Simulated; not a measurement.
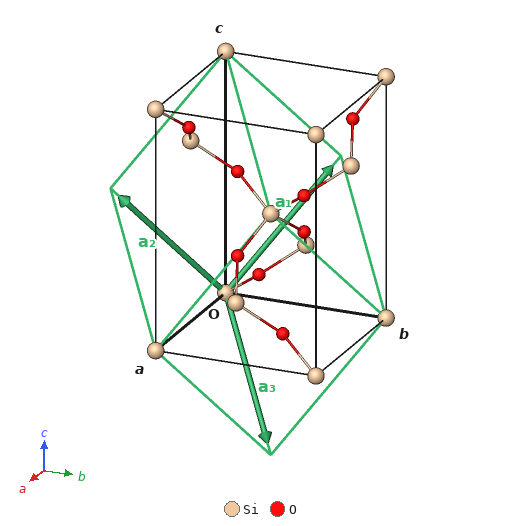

The conventional cell (thin) and a primitive cell (coloured, vectors a₁, a₂, a₃). Crystal: SiO2, the end point of a relaxation with DFT r2SCAN, scalar-relativistic, plane waves, PAW. All values are computed from the atomic coordinates in the standard setting (tolerance 0.002 Å).

a = 4.946 Å, b = 4.946 Å, c = 7.313 Å, α = 90.00°, β = 90.00°, γ = 90.00°.

**What is the centring, and how are the primitive vectors built?**

I, body-centred tetragonal, with lattice points at (0, 0, 0), (1/2, 1/2, 1/2). a₁ = −1/2 a + 1/2 b + 1/2 c; a₂ = 1/2 a − 1/2 b + 1/2 c; a₃ = 1/2 a + 1/2 b − 1/2 c.

**Give the primitive cell's size and content.**

Edges 5.060, 5.060, 5.060 Å; angles 121.48°, 121.48°, 87.46°; volume 89.46 Å³, 1/2 of the conventional cell; 6 of its 12 atoms.

Run time: a run of the r2SCAN cell relaxation behind this (6 atoms in its input) took 3.2 min (wall time) on one thread of Arm Neoverse V1. The host was shared with other jobs. The program was a development build.
